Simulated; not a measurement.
# Calculations on ZnS

Part 1: Vibrations

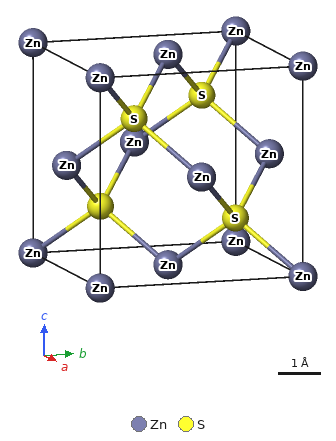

Normal modes of crystalline ZnS relaxed at 8 GPa, space group F-43m (No. 216), at the zone centre. Style: ball-and-stick. Shown: the conventional cell (4 times the calculation's cell), slightly off an axis. Lengths and directions refer to the drawn axes.

Theory: DFT PBEsol, scalar-relativistic, plane waves, PAW. Set-up: plane-wave cutoff 420 eV; k-point mesh 10 × 10 × 10; occupations fixed; target pressure 8 GPa; no spin polarisation.

Frequencies are those without the non-analytic (LO–TO) term.

Question: List the optical modes.

Answer: The calculation's cell holds 2 atoms, so there are 3 optical modes, in 1 level. The optical modes span T₂. No level is unstable.

```csv
level,symmetry,frequency (cm⁻¹),activity
1,T₂,321,infrared- and Raman-active
```

The displacement patterns (one member of each degenerate set):

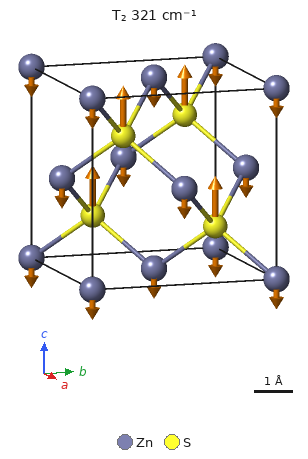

Part 2: Vibrations

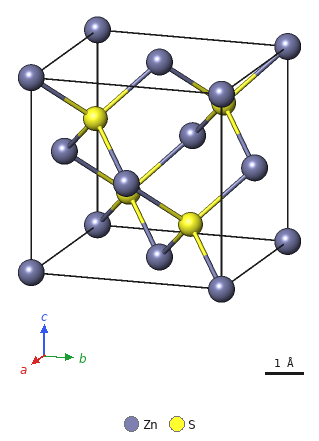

Normal modes of crystalline ZnS at 0.98 times its rest volume, at the zone centre. Style: ball-and-stick. Shown: the conventional cell (4 times the calculation's cell), slightly off an axis. Lengths and directions refer to the drawn axes.

Method: DFT PBEsol, scalar-relativistic, plane waves, PAW.

The input:
```yaml
crystal:
  lattice:
    - [0.0, 2.66028364, 2.66028364]
    - [2.66028364, 0.0, 2.66028364]
    - [2.66028364, 2.66028364, 0.0]
  atoms:
    - { symbol: Zn, position: [0.0, 0.0, 0.0] }
    - { symbol: S, position: [0.75, 0.75, 0.75] }
basis:
  ecutwfc: 420
kpoints:
  mp_grid: { grid: [10, 10, 10] }
hamiltonian:
  xc: pbesol
scf:
  occupations: { method: fixed }
output:
  eigenvalues: true
phonons:
  method: dfpt
  dielectric: true
  rigid_motions: translations
  eigenvectors: true
```

Command:
```bash
dft run input.yaml --threads 1 --pin off --max-ram 3072MiB --backend cpu --events-out ev --progress --plain --runs-dir out
```

Frequencies are those without the non-analytic (LO–TO) term.

List the optical modes.

The calculation's cell holds 2 atoms, so there are 3 optical modes, in 1 level. The optical modes span T₂. No level is unstable.

```tsv
level	symmetry	frequency (cm⁻¹)	activity
1	T₂	289	infrared- and Raman-active
```

The displacement patterns (one member of each degenerate set):

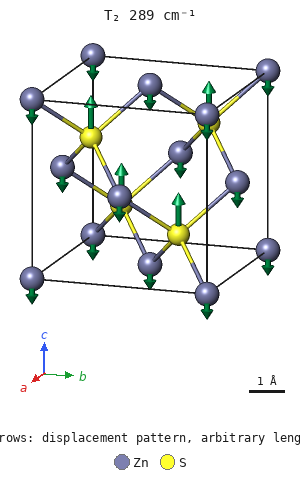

Part 3: One mode

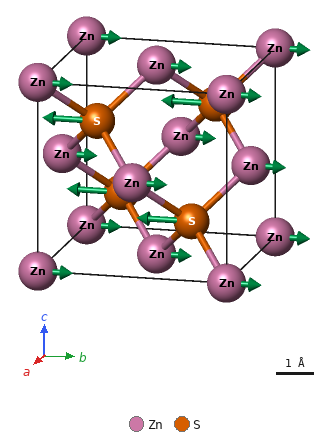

One vibrational mode of a crystal of ZnS at the zone centre. Displacements are drawn as green arrows; their common scale and sign are arbitrary. A ball-and-stick model of the conventional cell (4 times the calculation's cell), seen slightly off an axis. Lengths and directions refer to the drawn axes.

Level of theory: DFT PBEsol, scalar-relativistic, plane waves, PAW. Settings: plane-wave cutoff 420 eV; k-point mesh 10 × 10 × 10; occupations fixed; no spin polarisation.

Frequencies are those without the non-analytic (LO–TO) term.

### Give the symmetry, activity and frequency of this mode.

This is the T₂ mode (triply degenerate; one member of the set is drawn) at 279 cm⁻¹, the only optical level, infrared- and Raman-active by symmetry. The S sublattice moves against the Zn sublattice, along b; the kinetic energy is shared as S 67 %, Zn 33 %. Its infrared intensity is 12 (D/Å)²/amu for the set. The value is the transverse one; the longitudinal partner lies at 339 cm⁻¹.

Part 4: One mode

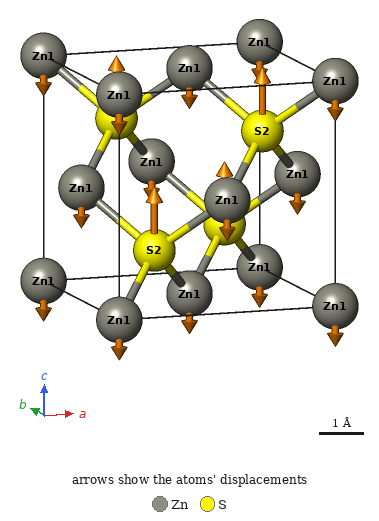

One vibrational mode of solid ZnS relaxed at 3 GPa at the zone centre. The orange arrows give the relative displacements of the atoms. A ball-and-stick model of the conventional cell (4 times the calculation's cell), seen slightly off an axis. Lengths and directions refer to the drawn axes.

Theory: DFT PBEsol, scalar-relativistic, plane waves, PAW. Settings: plane-wave cutoff 420 eV; k-point mesh 10 × 10 × 10; occupations fixed; target pressure 3 GPa; no spin polarisation.

Frequencies are those without the non-analytic (LO–TO) term.

> What mode is this, and where does it lie in the spectrum?

This is the T₂ mode (triply degenerate; one member of the set is drawn) at 36.7 meV, the only optical level, infrared- and Raman-active by symmetry. The S sublattice moves against the Zn sublattice, along c; the kinetic energy is shared as S 67 %, Zn 33 %. Its infrared intensity is 12 (D/Å)²/amu for the set. The value is the transverse one; the longitudinal partner lies at 353 cm⁻¹.

Part 5: Softest mode

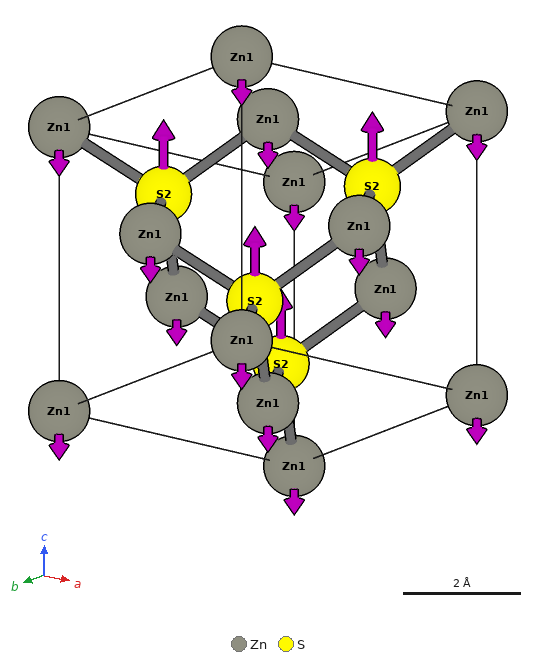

The lowest optical mode of solid ZnS relaxed at 15 GPa, space group F-43m (No. 216), at the zone centre. The purple arrows give the relative displacements of the atoms. Style: ball-and-stick. Shown: the conventional cell (4 times the calculation's cell), from a free direction. Lengths and directions refer to the drawn axes.

Level of theory: DFT PBEsol, scalar-relativistic, plane waves, PAW. Settings: plane-wave cutoff 420 eV; k-point mesh 10 × 10 × 10; occupations fixed; target pressure 15 GPa; no spin polarisation.

Frequencies are those without the non-analytic (LO–TO) term.

Q: Is the structure stable against all modes at this point?

A: Yes: this softest mode has a real frequency, and so have all others here. That speaks for this wave vector alone: the rest of the zone isn't judged here. This is the T₂ mode (triply degenerate; one member of the set is drawn) at 43.6 meV, the only optical level, infrared- and Raman-active by symmetry. The S sublattice moves against the Zn sublattice, along c; the kinetic energy is shared as S 67 %, Zn 33 %. Its infrared intensity is 9.8 (D/Å)²/amu for the set. The value is the transverse one; the longitudinal partner lies at 397 cm⁻¹.

Run times: 5 timed runs behind this (PBEsol phonon) took 80 to 91 s of wall time each (median 82 s), on one thread of AMD EPYC 7R43 (Zen 3). The hosts were shared, so the times are rough. The program was a development build.
